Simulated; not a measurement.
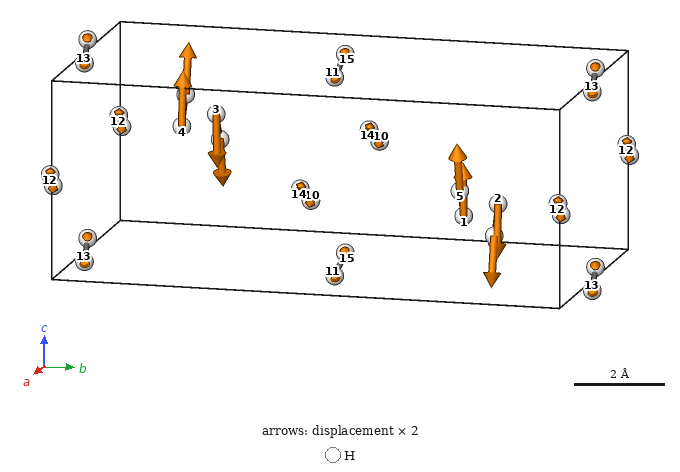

A relaxation of a crystal of H (built on the database_62 type). The starting structure is drawn; orange arrows show the displacements (the part carried along by the change of the cell is left out), magnified 2 times.

Style: ball-and-stick. Shown: the cell of the calculation, slightly off an axis.

Case: structure listed in a database for this formula (Pnma, No. 62).

The calculation used DFT r2SCAN, scalar-relativistic, plane waves, PAW. (plane-wave cutoff 500 eV; k-point mesh 4 × 2 × 6; occupations gaussian; smearing width 0.02 eV; no spin polarisation; cell and atoms relaxed; force threshold 0.01 eV/Å; at most 80 steps)

> Describe the change and its energy.

The largest moves relative to the cell, 0.64 Å, are those of H atoms. The drawn cell changes as follows: a 6.183 → 6.161 Å (−0.4 %), b 11.758 → 11.957 Å (+1.7 %), c 4.569 → 4.623 Å (+1.2 %); the volume changes by +2.5 %. The space group stays Pnma (No. 62). Over 11 accepted moves (15 points after the start) the energy falls by 1.8 meV per atom. Largest force component: 0.016 eV/Å at the start, 0.0048 eV/Å at the end. Pressure: 0.04 GPa at the start and 0.00 GPa at the end. The line search rejected the trial steps at points 8, 11, 13 of the run, counted from 0. The SCF was repeated once at an unchanged geometry on a basis and grid sized afresh for the cell, which shifted the energy by 0.1 meV per atom at most. The run took of the order of 7 core-minutes on a shared host.
